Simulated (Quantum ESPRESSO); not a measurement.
Na2S

The calculation's input:

```
&CONTROL
  calculation = 'scf'
  prefix = 'pwscf'
  outdir = './tmp'
  pseudo_dir = './pseudo'
  tprnfor = .true.
  tstress = .true.
  disk_io = 'low'
/
&SYSTEM
  ibrav = 0
  nat = 3
  ntyp = 2
  ecutwfc = 55
  ecutrho = 440
  nbnd = 19
  occupations = 'smearing'
  smearing = 'fd'
  degauss = 0.00367493
/
&ELECTRONS
  conv_thr = 6d-10
  electron_maxstep = 120
  mixing_beta = 0.5
/
ATOMIC_SPECIES
S     32.0600 s_pbe_v1.4.uspp.F.UPF
Na    22.9898 na_pbe_v1.5.uspp.F.UPF
CELL_PARAMETERS angstrom
   0.0000000000    3.2735000000    3.2735000000
   3.2735000000    0.0000000000    3.2735000000
   3.2735000000    3.2735000000    0.0000000000
ATOMIC_POSITIONS crystal
S      0.0000000000    0.0000000000    0.0000000000
Na     0.7500000000    0.7500000000    0.7500000000
Na     0.2500000000    0.2500000000    0.2500000000
K_POINTS automatic
7 7 7 0 0 0
```

Command:

```sh
OMP_NUM_THREADS=1 pw.x -in pw.in > pw.out
OMP_NUM_THREADS=1 pp.x -in pp_density.in > pp_density.out
OMP_NUM_THREADS=1 pp.x -in pp_potential.in > pp_potential.out
```

Below, planes, directions and counts refer to the conventional cell (a = 6.55 Å, b = 6.55 Å, c = 6.55 Å, α = 90.00°, β = 90.00°, γ = 90.00°).

Space group Fm-3m.

These are results of Quantum ESPRESSO, Kohn-Sham DFT of a periodic cell, PBE, SSSP 1.3 efficiency PBE, not measurements.

Predict the valence pseudo-density between the atoms.

Na–S (2.83 Å): ρ is about 0.17 e/Å³ halfway.

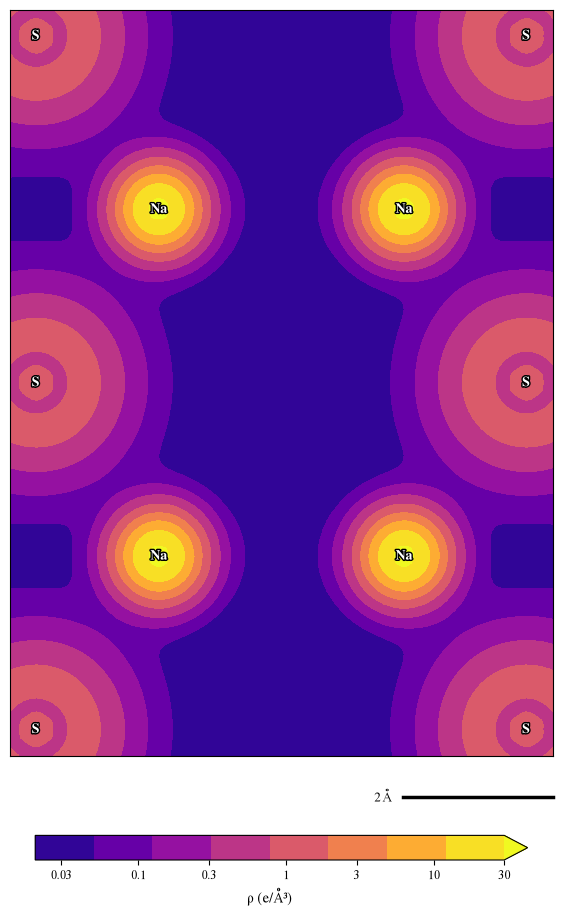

Computed valence pseudo-density on the (011) plane of the conventional cell. 

In a pseudopotential calculation such maps are meaningful between the atoms, not at the nuclei.

Time and hardware: the PBE single point behind this (3 atoms in its input) took 36 s (wall time) on one thread of Arm Neoverse V2. The host was shared with other jobs. Quantum ESPRESSO was version 7.5.
